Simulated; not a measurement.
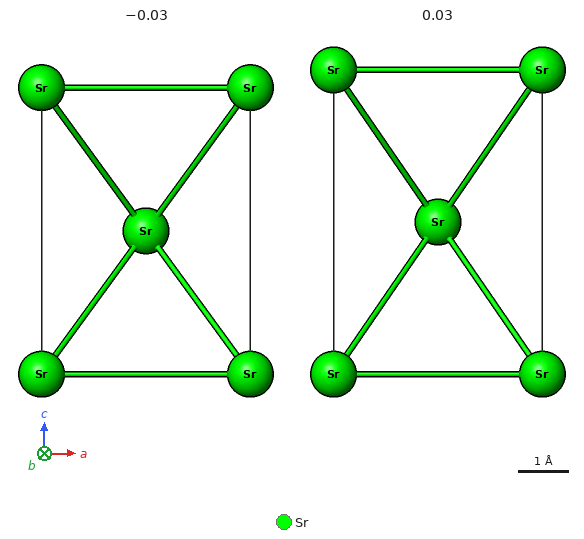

Solid Sr (set up in Fm-3m), under strain along c alone (the other axes held, atoms fixed by symmetry), with energies (extrapolated to zero smearing) counted from the relaxed crystal, which is the row at zero; the cubic crystal is set up in a tetragonal cell with a = a(cubic)/√2 and c = a(cubic). The picture shows the first and the last member. The picture is a ball-and-stick view of the cell of the calculation, seen along the b axis.

Computed with an electronic-structure code: DFT PBEsol, scalar-relativistic, plane waves, PAW. Set-up: plane-wave cutoff 420 eV; k-point mesh 12 × 12 × 10; occupations gaussian; smearing width 0.1 eV; no spin polarisation.

| strain | energy (meV/atom) | a (Å) | c (Å) |
| --- | --- | --- | --- |
| −0.03 | 1.96 | 4.183 | 5.738 |
| −0.02 | 0.77 | 4.183 | 5.798 |
| −0.01 | 0.12 | 4.183 | 5.857 |
| 0.0 | 0.00 | 4.183 | 5.916 |
| 0.01 | ? | ? | ? |
| 0.02 | 1.30 | 4.183 | 6.034 |
| 0.03 | 2.69 | 4.183 | 6.093 |

### One row is withheld. What does the calculation give there?

A parabola through three neighbouring rows (0.0, 0.02, 0.03) gives, with Lagrange weights, (0.3333)(0.00) + (1.0000)(1.30) + (−0.3333)(2.69) = 0.40 meV/atom. The calculation gives 0.40 meV/atom (a = 4.183 Å, c = 5.975 Å). The estimate is right to the digits shown. From the first member to the last: Sr–Sr 4.121 → 4.246 Å.

The whole series:

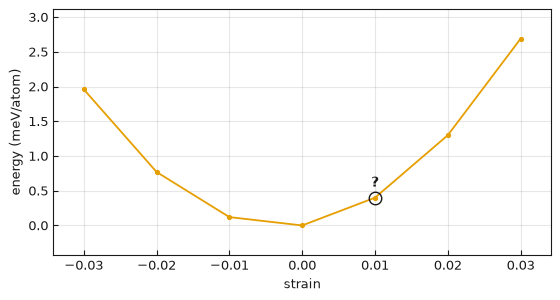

Whether another phase lies lower wasn't checked.

Cost: 6 of the runs behind this (PBEsol single point; inputs of 2 atoms) took 12 to 14 s of wall time each (median 12 s), on one thread of Arm Neoverse V1. Launch command: `dft run input.yaml --threads 1 --pin off --max-ram 2560MiB --backend cpu --events-out ev --progress --plain --runs-dir out`. The hosts were shared, so the times are rough. The program was a development build.
